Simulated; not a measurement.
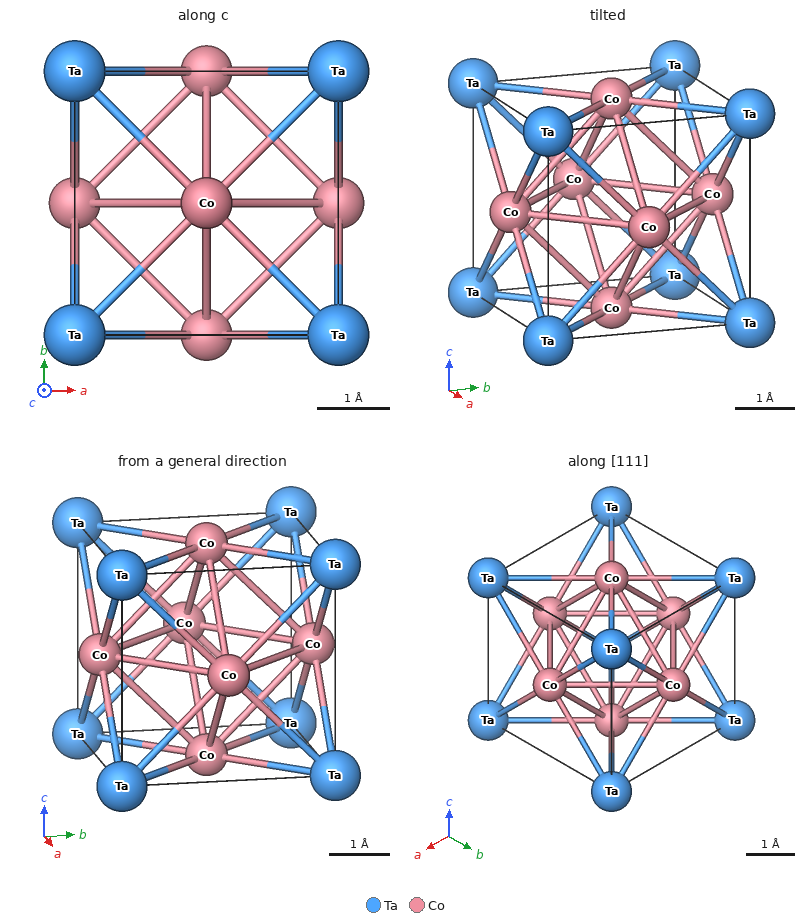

Crystal structure, ball-and-stick style, seen along the c axis, slightly off an axis, from a general direction and along [111]. The conventional unit cell is drawn as a box.

The lattice constants are a = 3.670 Å, b = 3.670 Å, c = 3.670 Å, α = 90.00°, β = 90.00°, γ = 90.00°.

Bonds are drawn for Co–Co up to 2.91 Å, Co–Ta up to 2.91 Å (cut-off distances).

Question: What is the formula unit?

Answer: TaCo3. The cell holds 1 Ta, 3 Co, counting shared atoms by their share.

Question: Determine the space group.

Answer: Pm-3m (No. 221), with Ta on 1a and Co on 3c.

Question: Which prototype does it follow?

Answer: Cu₃Au (L1₂) type.

Question: How far does the bonding extend?

Answer: The bonds build a three-dimensional framework.

The structure comes from a structure as deposited in the Crystallography Open Database. Earlier steps of the study may have refined or changed the cell and positions. The program was used for an electronic-structure calculation on it.

At this level of theory the cell isn't at rest (stretched, at -7 GPa), so its distances can differ from those at equilibrium, the more so the softer the solid.

A run of the PBE single point behind this (4 atoms in its input) took 97 s of wall time on one thread of Arm Neoverse V1, with a peak memory of 0.53 GiB. The command was `dft run input.yaml --threads 1 --pin off --max-ram 2560MiB --backend cpu --events-out ev --progress --plain --runs-dir out`. The host was shared with other jobs. The program was a development build.
